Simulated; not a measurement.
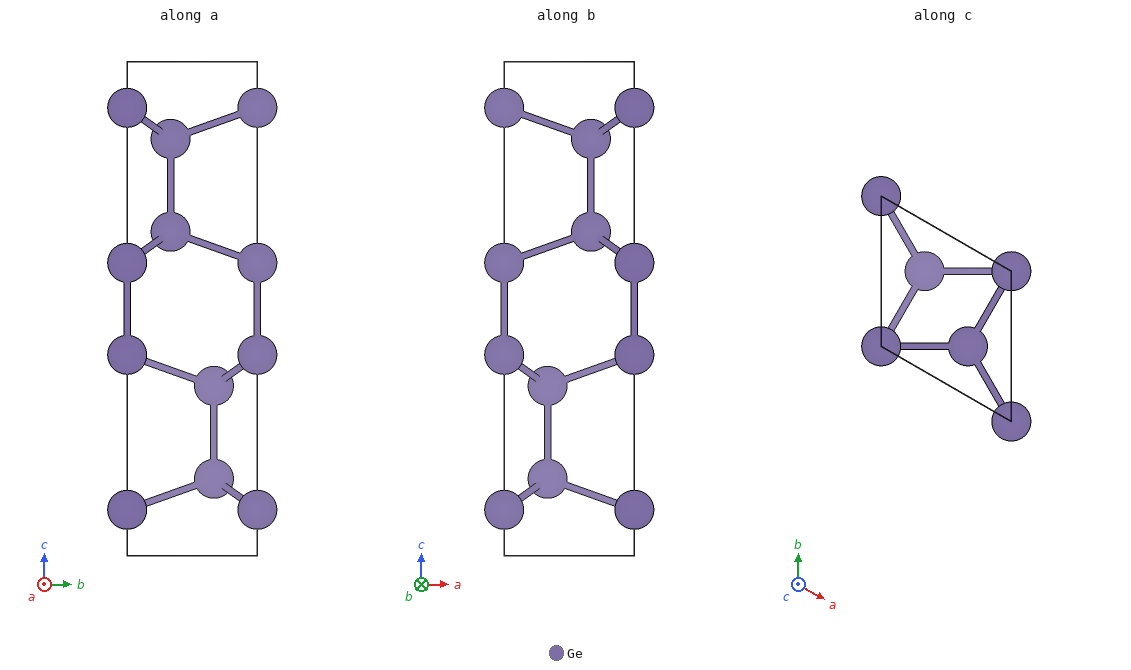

Ball-and-stick drawing of the structure, looking along the a axis, along the b axis and along the c axis. The conventional unit cell is outlined; an atom on or near a face, edge or corner is repeated at each equivalent position.

The composition is Ge.

**Which atoms are bonded to Ge?**

Each Ge has four Ge in a tetrahedral arrangement.

**Does the bonding give isolated units, chains, sheets or a framework?**

The bonds build a three-dimensional framework.

Source of the structure: a structure listed in the Materials Project. Earlier steps of the study may have refined or changed the cell and positions. It went into a calculation with the program.

The PBE single point behind this (8 atoms in its input) took 7.5 s on one thread (processor not recorded). The program was a development build.
